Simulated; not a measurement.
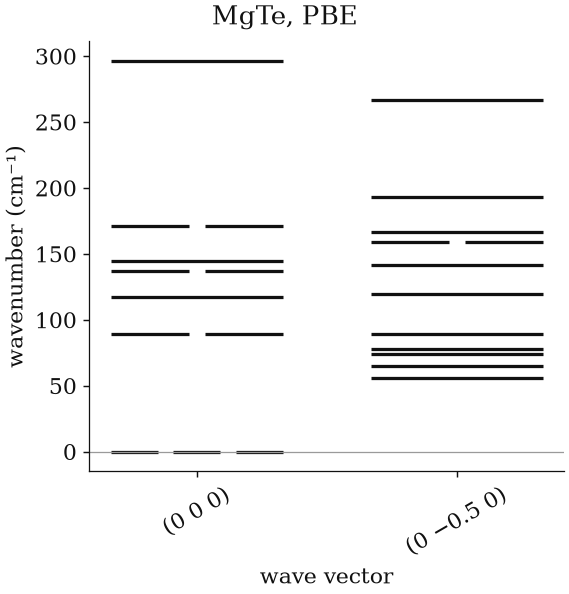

Figure. Phonon frequencies at several wave vectors (in fractions of the reciprocal vectors of the given cell) for MgTe, space group P6_3/mmc (No. 194). Imaginary frequencies are drawn as negative.

No frequency is imaginary, so the structure is stable to these displacements at the wave vectors computed. The highest mode among the wave vectors computed lies at 296.5 cm⁻¹, at (0 0 0) (at the zone centre itself the field of polar modes is left out).

How it was computed, with an electronic-structure code: harmonic phonon frequencies at the irreducible points of a q mesh with atoms at rest in the given cell, q in fractions of the reciprocal cell vectors, no long-range term at q = 0, imaginary frequencies are negative, the first points where there are many; plane waves with PAW datasets. Level: PBE, no spin polarisation.

| setting | value |
| --- | --- |
| wave cutoff | 420 eV |
| k mesh | 6×6×4 |
| occupations | fixed |
| pressure | 0 GPa |
| phonon method | linear response |
| q mesh | 2×2×1 |

Starting cell:
```xyz
4
Lattice="4.2344 0.0000 0.0000 -2.1172 3.6671 0.0000 0.0000 0.0000 6.8785" Properties=species:S:1:pos:R:3 pbc="T T T"
Mg    0.0000    0.0000    3.4392
Mg    0.0000    0.0000    0.0000
Te    0.0000    2.4447    1.7196
Te    2.1172    1.2224    5.1589
```

Note: response not fully shown to be converged on the k mesh.

The PBE phonon run behind this took 3.5 min of wall time on one thread of Intel Xeon 6975P-C (Granite Rapids), with a peak memory of 1.1 GiB. The command was `dft run input.yaml --threads 1 --pin off --max-ram 2560MiB --backend cpu --events-out ev --progress --plain --runs-dir out`. The host was shared with other jobs. The program was a development build.
